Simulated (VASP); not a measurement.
# Energy of TaRu along an even scaling of the cell

System: TaRu (2 atoms in the cell).
Method: Kohn-Sham DFT of a periodic cell, PBE, VASP PAW PBE potentials, recommended, no spin polarisation (VASP 6.6.1).

The 7 runs differ only in the geometry, by an even scaling of the cell at fixed fractional positions. The structure derives from an entry of the Crystallography Open Database.

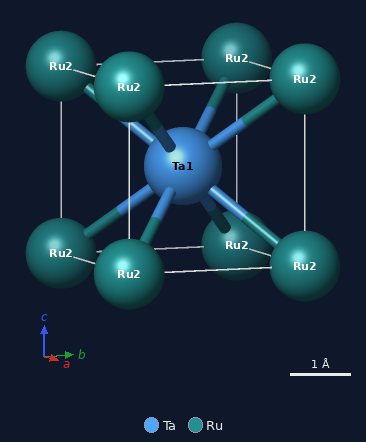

Figure 1. The structure of run 4 (ball-and-stick view of the cell of the calculation, seen slightly off an axis; atoms are numbered from 1 in the order of the input).

### INCAR of run 4
```
PREC     = Accurate       # precision mode
ENCUT    = 520            # plane-wave cutoff, eV
EDIFF    = 1E-7           # SCF threshold, eV
ISMEAR   = -1             # smearing method
SIGMA    = 0.05           # smearing width, eV
LREAL    = F              # projectors in reciprocal space
LASPH    = T              # aspherical terms in the spheres
NELM     = 100            # most SCF steps
ALGO     = Normal         # electronic algorithm
ISIF     = 2              # what is computed and relaxed
LWAVE    = F              # write WAVECAR
LCHARG   = T              # write CHGCAR
GGA      = PE             # functional
LELF     = T              # ELF
LVHAR    = T            
NBANDS   = 20             # bands
```

### KPOINTS of run 4
```
regular mesh
0
Gamma
  8 8 8
```

### POSCAR of run 4
```
TaRu
1.0
    3.1870000000      0.0000000000      0.0000000000
    0.0000000000      3.1870000000      0.0000000000
    0.0000000000      0.0000000000      3.1870000000
Ta Ru
1 1
Direct
    0.5000000000      0.5000000000      0.5000000000
    0.0000000000      0.0000000000      0.0000000000
```

Command:
```bash
cat potpaw_PBE.64/Ta_pv/POTCAR potpaw_PBE.64/Ru_pv/POTCAR > POTCAR
mpirun -np 1 vasp_std > vasp.out
```

Run 6 has the same physical settings and fractional positions; its lattice vectors (Å) are:
```
   3.228939    0.000000    0.000000
   0.000000    3.228939    0.000000
   0.000000    0.000000    3.228939
```

### Results, with one run withheld

| run | volume per atom (Å³) | free energy per atom, from the lowest run given (meV) | pressure (GPa) |
| --- | --- | --- | --- |
| 1 | 15.214 | 33.31 | 14.36 |
| 2 | 15.538 | 10.62 | 8.05 |
| 3 | 15.861 | 0.00 | 2.39 |
| 4 | 16.185 | 0.21 | −2.68 |
| 5 | 16.509 | 10.12 | −7.22 |
| 6 | 16.833 | ? | ? |
| 7 | 17.156 | 55.21 | −14.97 |

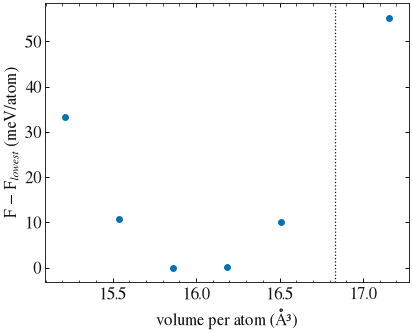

Figure 2. Free energy per atom of the runs given; the dotted line marks run 6.

Fit the runs given and predict run 6.

A cubic polynomial in V^(−2/3) (the Birch–Murnaghan form), fitted to the 6 runs given, misses them by at most 0.01 meV per atom. With x = V^(−2/3) − 0.15712 Å⁻², it reads F = −1.098 − 611.62 x + 1.1407e+06 x² + 1.2051e+06 x³ (meV per atom). At run 6 it gives 28.79 meV per atom, and the run itself gives 28.77. The slope of the fit gives a pressure −dF/dV of −11.24 GPa there, and the run prints −11.31 GPa. The two needn't agree exactly: the fit is approximate, and the printed stress carries an error of its own. The fit has its minimum at 16.016 Å³ per atom, where V d²F/dV² gives 251 GPa: the bulk modulus at this level, since symmetry fixes the shape and the positions.

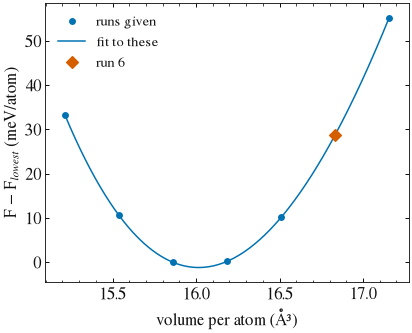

Figure 3. The fit and the withheld run.

### OSZICAR and lines of OUTCAR (run 6)
```
N       E                     dE             d eps       ncg     rms          rms(c)
DAV:   1     0.227641181051E+03    0.22764E+03   -0.14144E+04  1400   0.128E+03
DAV:   2    -0.170847931067E+02   -0.24473E+03   -0.23943E+03  1508   0.392E+02
DAV:   3    -0.227309869985E+02   -0.56462E+01   -0.55807E+01  1684   0.607E+01
DAV:   4    -0.227763886378E+02   -0.45402E-01   -0.45366E-01  1636   0.545E+00
DAV:   5    -0.227772251748E+02   -0.83654E-03   -0.83630E-03  1768   0.644E-01    0.155E+01
DAV:   6    -0.217557309523E+02    0.10215E+01   -0.13314E+00  1548   0.102E+01    0.645E+00
DAV:   7    -0.215635458011E+02    0.19219E+00   -0.84181E-01  1568   0.768E+00    0.154E+00
DAV:   8    -0.215428077419E+02    0.20738E-01   -0.15828E-01  1588   0.211E+00    0.669E-01
DAV:   9    -0.215389994073E+02    0.38083E-02   -0.11804E-02  1632   0.796E-01    0.164E-01
DAV:  10    -0.215388420839E+02    0.15732E-03   -0.10744E-03  1584   0.209E-01    0.529E-02
DAV:  11    -0.215388464273E+02   -0.43434E-05   -0.99790E-05  1628   0.864E-02    0.262E-02
DAV:  12    -0.215388407423E+02    0.56850E-05   -0.18589E-05  1608   0.362E-02    0.270E-03
DAV:  13    -0.215388409322E+02   -0.18990E-06   -0.22529E-07  1564   0.340E-03    0.113E-03
DAV:  14    -0.215388409878E+02   -0.55580E-07   -0.16424E-08   976   0.772E-04
   1 F= -.21538841E+02 E0= -.21524559E+02  d E =-.285649E-01
[... from OUTCAR:]
  free energy    TOTEN  =       -21.53884099 eV
  energy without entropy =      -21.51027611  energy(sigma->0) =      -21.52455855
 E-fermi :   8.7949     XC(G=0): -12.9166     alpha+bet :-15.1892
  free  energy   TOTEN  =       -21.5388409878 eV
  energy  without entropy=      -21.5102761096  energy(sigma->0) =      -21.52455855
```

Notes: Spin–orbit coupling is left out, which matters for Ta.

Wall times with 2 atoms in the input: PBE equation of state (6 runs), 11 to 16 s each; PBE single point, 15 s. They ran on one MPI rank of Intel Xeon Platinum 8488C (Sapphire Rapids). Each time covers all that its run computed. The hosts were shared with other jobs, which can slow a run.
